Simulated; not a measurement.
GeS: single-point calculation

- system: GeS (8 atoms in the cell)
- method: DFT, r2SCAN, plane waves, PAW, no spin polarisation

The structure derives from an entry of the Crystallography Open Database.

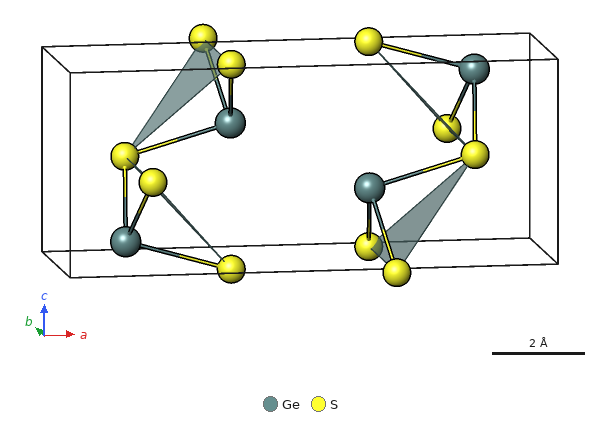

Figure 1. The structure as given in the input (polyhedral view of the cell of the calculation, seen at an oblique angle; polyhedra are completed across the faces of the cell).

### The input
```yaml
crystal:
  lattice:
    - [10.835976201, 0.0, 0.0]
    - [0.0, 3.5910393247, 0.0]
    - [0.0, 0.0, 4.5429169891]
  atoms:
    - { symbol: Ge, position: [0.1283390929, 0.25, 0.135432098] }
    - { symbol: Ge, position: [0.3716609071, 0.75, 0.635432098] }
    - { symbol: Ge, position: [0.6283390929, 0.25, 0.364567902] }
    - { symbol: Ge, position: [0.8716609071, 0.75, 0.864567902] }
    - { symbol: S, position: [0.8446756987, 0.25, 0.5130678383] }
    - { symbol: S, position: [0.6553243013, 0.75, 0.0130678383] }
    - { symbol: S, position: [0.3446756987, 0.25, 0.9869321617] }
    - { symbol: S, position: [0.1553243013, 0.75, 0.4869321617] }
basis:
  ecutwfc: 500
kpoints:
  mp_grid: { grid: [4, 8, 6], shift: [0.5, 0.5, 0.5] }
hamiltonian:
  xc: r2scan
scf:
  occupations: { method: gaussian, width: 0.02 }
  mixing: { preconditioner: local_kerker }
  eigensolver: { kind: davidson }
output:
  forces: true
  eigenvalues: true
  stress: true
```

Run on 2 threads of Intel Xeon @ 2.50GHz (Skylake/Cascade Lake), 189 GiB of memory available, shared host.

Command:
```bash
dft run input.yaml --threads 2 --pin off --max-ram 5120MiB --backend cpu --events-out ev --progress --plain --runs-dir out
```

### What the program printed
```
Engine: dft, x86_64-unknown-linux-gnu
Pseudopotentials: kind: paw
Pseudopotential: Ge, paw, valence charge 14, recommended cutoff 500 eV (meta_gga), Ge.paw
Pseudopotential: S, paw, valence charge 6, recommended cutoff 500 eV (meta_gga), S.paw
Functional definition: r2SCAN
  parameter k0 = 0.174
  parameter k1 = 0.065
  parameter a1 = 4.9479
  exchange = r2scan_x(k0 = k0, k1 = k1, a1 = a1)
  correlation = r2scan_c
Crystal: 8 atoms, lattice volume = 176.776 Å³
Basis set: ecut = 500 eV, 4531 PW (Γ), exchange–correlation on 320×108×144 points (64 copies of the dense FFT grid, shifted against one another)
Bands: 48, of which v1, the nominal top of the filled ones, is band 40 counted from 1 (39 counted from 0)
Symmetry: 8 space group operations
Space group: Pnma (ITA 62), of the structure as read, at distance tolerance 5.6e-5 Å
k-points: 24 of 192
Non-local potential: Ge, projectors of the file, l = 0: 2, l = 1: 2, l = 2: 3, l = 3: 1
Non-local potential: S, projectors of the file, l = 0: 2, l = 1: 2, l = 2: 2
PAW form: soft (Blöchl's): semilocal exchange-correlation on the pseudo side does not see the compensation charge
PAW frozen core: Ge, regenerated for the run's functional (the file was generated under x = pbe(κ = 0.804, μ = 0.2195149727645171), c = pbe(β = 0.06672455060314922))
PAW frozen core: S, regenerated for the run's functional (the file was generated under x = pbe(κ = 0.804, μ = 0.2195149727645171), c = pbe(β = 0.06672455060314922))
PAW one-centre angular grid: Ge, 590 points (default); XC on 160 Gauss nodes
PAW one-centre angular grid: S, 302 points (default); XC on 160 Gauss nodes
Initial density: superposition of atomic densities (neutral atoms: chi_scale 0, normalization atom), corrected by the library's trained network
Initial wavefunctions: pseudopotential atomic-orbital guess
Functional: x = r2scan, c = r2scan; τ floored in thin density (d = 2e-4 eV/Å³)
SCF iter   1: F=—  HF=-20836.914365 eV  |F-HF|=—  |Δ(HF+E_count)|=         —  Δρ=6.91e-3  dr2=9.15e-2  dr2_τ=2.41e-2  ethr=1.77e-3  ⟨swp⟩=6.2  Hψ=4643  notcnv=0
SCF iter   2: F=—  HF=-20836.948047 eV  |F-HF|=—  |Δ(HF+E_count)|=   3.37e-2  Δρ=3.13e-3  dr2=1.68e-2  dr2_τ=5.13e-4  ethr=1.14e-4  ⟨swp⟩=3.5  Hψ=3311  notcnv=0  defer=7
SCF iter   3: F=—  HF=-20836.946767 eV  |F-HF|=—  |Δ(HF+E_count)|=   1.28e-3  Δρ=1.45e-3  dr2=2.89e-3  dr2_τ=3.95e-5  ethr=2.09e-5  ⟨swp⟩=3.3  Hψ=2443  notcnv=0  defer=3
automatic band count: iteration 3 solves 46 bands in place of 48: the levels show a gap, and the empty bands left out lie too high to hold charge; the band table lists the bands solved (type scf.n_extra_bands for more)
iter 4 solved again at ethr=3.06e-7 eV; its pass at ethr=3.61e-6 eV (dr2=2.45e-4 eV) is discarded
SCF iter   4: F=—  HF=-20836.947102 eV  |F-HF|=—  |Δ(HF+E_count)|=   3.35e-4  Δρ=3.96e-4  dr2=2.43e-4  dr2_τ=1.04e-5  ethr=3.06e-7  ⟨swp⟩=2.2  Hψ=5223  notcnv=0
SCF iter   5: F=—  HF=-20836.947073 eV  |F-HF|=—  |Δ(HF+E_count)|=   2.83e-5  Δρ=1.25e-4  dr2=2.08e-5  dr2_τ=3.83e-7  ethr=3.03e-7  ⟨swp⟩=3.0  Hψ=2833  notcnv=0
SCF iter   6: F=—  HF=-20836.947078 eV  |F-HF|=—  |Δ(HF+E_count)|=   4.59e-6  Δρ=2.15e-5  dr2=6.03e-7  dr2_τ=1.27e-7  ethr=2.59e-8  ⟨swp⟩=3.7  Hψ=2558  notcnv=0
SCF iter   7: F=-20836.947078 eV  HF=-20836.947078 eV  |F-HF|=5.24e-10  |Δ(HF+E_count)|=   2.05e-7  Δρ=3.77e-6  dr2=2.41e-8  dr2_τ=1.82e-9  ethr=7.54e-10  ⟨swp⟩=3.7  Hψ=2974  notcnv=0
SCF 1 converged in 7 iterations: F = -20836.947078 eV  dr2 = 2.41e-8
  Residual-converged pass: ⟨swp⟩=3.5  Hψ=3007  notcnv=0  max |occ|·‖R‖ = 6.6e-6 eV (tolerance 6.7e-6 eV)  dr2=2.52e-8  dr2_τ=2.07e-9  dr2_onsite=1.23e-8  max |Δocc| = 0.0e0
  greatest PAW one-centre occupation: 0.998 electrons in one spin orbital (limit 2), on the Ge atom at site 2 (counted from 0), in its partial waves of l = 2
SCF converged after 7 iterations
Free energy (F): -20836.947078 eV
Harris-Foulkes:  -20836.947078 eV  (|F-HF|=5.24e-10)
Internal energy: -20836.947078 eV  (E = F + TS)
E sigma→0 (E₀):  -20836.947078 eV
Fermi energy:    7.324800 eV
--- Per-component energies (eV) ---
  E_band       = -718.333167
  E_kinetic    = 861.121651
  E_local      = -10667.302111  (includes V_loc(G=0)·N_el)
  E_nonlocal   = 1776.789267
  E_hartree    = 4605.084880
  E_xc         = -640.451744
  E_vxc        = -645.490378  (∫ρ·V_xc dr)
  E_paw        = -10555.183857  (= ΣΔE_a)
  E_vpaw       = -1286.765476  (= ΣTr[D̂ρ^β])
  E_aug_tail   = 0.000065  (compensation charges beyond the density's cutoff)
  E_vtau       = 33.141666  (kinetic-family band-sum trace: ∫τ·v_τ [+ j·A + Jᵃ·Aᵃ] dr)
  E_ewald      = -6212.223099
  E_core_change = -4.782130  (= ΣΔE_core)
  E_smearing   = -0.000000  (= −TS)
  E_closure    = -0.000000  (closes the sum)
  Σ components = -20836.947078   (vs F -20836.947078, Δ=0.00e0)
--- Forces (eV/Å), atoms counted from 1 ---
  atom   1  Ge    -0.00172887     0.00000000    -0.00084030
  atom   2  Ge     0.00172887     0.00000000    -0.00084030
  atom   3  Ge    -0.00172887     0.00000000     0.00084030
  atom   4  Ge     0.00172887     0.00000000     0.00084030
  atom   5  S     -0.00150317     0.00000000    -0.00101738
  atom   6  S      0.00150317     0.00000000    -0.00101738
  atom   7  S     -0.00150317     0.00000000     0.00101738
  atom   8  S      0.00150317     0.00000000     0.00101738
  max |Σ_I F_I| component: 8.67e-19 eV/Å
--- Stress (GPa, compression-positive) ---
       -0.009781       0.000000       0.000000
        0.000000      -0.006973       0.000000
        0.000000       0.000000       0.044053
  P = ⅓ Tr σ = 0.0091 GPa (0.091 kbar)
--- Band table (eV; the first three rows and the last of 24) ---
  k-point 0: bands = ["-18.5317", "-18.5297", "-18.5223", "-18.5209", "-18.5177", "-18.5171", "-18.5150", "-18.5144", "-18.4752", "-18.4750", "-18.4681", "-18.4680", "-18.4672", "-18.4639", "-18.4583", "-18.4550", "-18.4444", "-18.4426", "-18.4395", "-18.4378", "-8.5941", "-8.3722", "-6.9938", "-6.6429", "-2.0216", "-1.5627", "0.6496", "0.8698", "1.4241", "2.2599", "2.6613", "2.9030", "3.1888", "3.3390", "4.2371", "4.4602", "4.6546", "5.4410", "5.7559", "6.5449", "8.2101", "9.3265", "9.6453", "9.7236", "9.8881", "10.1117"]
  k-point 1: bands = ["-18.5304", "-18.5286", "-18.5235", "-18.5222", "-18.5177", "-18.5168", "-18.5156", "-18.5148", "-18.4738", "-18.4734", "-18.4686", "-18.4683", "-18.4667", "-18.4643", "-18.4579", "-18.4555", "-18.4437", "-18.4422", "-18.4401", "-18.4387", "-8.3584", "-8.1468", "-7.1330", "-6.8587", "-2.3064", "-1.6120", "-0.5582", "0.0863", "1.7183", "2.7992", "3.1372", "3.4451", "3.7243", "3.9997", "4.1462", "4.3658", "4.7844", "5.3782", "6.1844", "6.2282", "8.5993", "9.0855", "9.3863", "9.6095", "9.8152", "10.1732"]
  k-point 2: bands = ["-18.5281", "-18.5267", "-18.5255", "-18.5242", "-18.5173", "-18.5167", "-18.5162", "-18.5156", "-18.4717", "-18.4712", "-18.4698", "-18.4693", "-18.4659", "-18.4650", "-18.4571", "-18.4562", "-18.4426", "-18.4416", "-18.4410", "-18.4400", "-7.9422", "-7.7482", "-7.4667", "-7.2645", "-2.2433", "-1.6704", "-1.3576", "-0.7948", "2.3372", "3.0592", "3.4637", "3.6627", "3.9063", "3.9706", "4.2148", "4.5518", "5.0848", "5.7752", "6.1123", "6.2678", "8.8110", "9.0854", "9.1222", "9.4777", "9.6866", "10.1440"]
  k-point 23: bands = ["-18.5285", "-18.5284", "-18.5280", "-18.5279", "-18.5110", "-18.5108", "-18.5103", "-18.5102", "-18.4730", "-18.4729", "-18.4717", "-18.4716", "-18.4664", "-18.4663", "-18.4646", "-18.4645", "-18.4359", "-18.4357", "-18.4354", "-18.4352", "-6.8603", "-6.8314", "-6.7043", "-6.6871", "-1.9473", "-1.8715", "-1.7084", "-1.6697", "1.4567", "1.7030", "1.8920", "2.1873", "2.2868", "2.5464", "2.7204", "3.0109", "4.7714", "5.0576", "5.1580", "5.2863", "9.4008", "9.7207", "9.8241", "10.0219", "10.7033", "10.8261"]
```

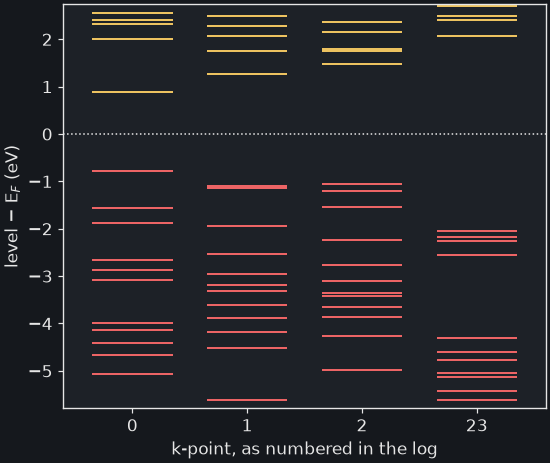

Figure 2. Kohn–Sham levels near the Fermi level (dotted) at the few k-points that the log prints; levels within 0.02 eV of each other stand side by side. Among these points the highest filled and lowest empty levels are 1.67 eV apart; the gap on the full mesh, 1.56 eV, has an edge at a point that isn't printed.

### Results in brief

| quantity | value |
| --- | --- |
| outcome | converged |
| space group (tolerance 0.01 Å) | Pnma (62) |
| electrons treated | 80 |
| free energy | −20836.9471 eV |
| Fermi energy | 7.325 eV |
| gap on the k-point mesh | 1.56 eV |
| pressure | 0.01 GPa |
| largest force (length of the vector) | 0.002 eV/Å |
| wall time | 35 s (CPU time 67 s) |
| peak memory | 0.91 GiB |

### Notes

Settings chosen away from the usual ones: kpoints.mp_grid.shift set to [0.5, 0.5, 0.5]; scf.mixing.preconditioner set to local_kerker; scf.eigensolver.kind set to davidson.
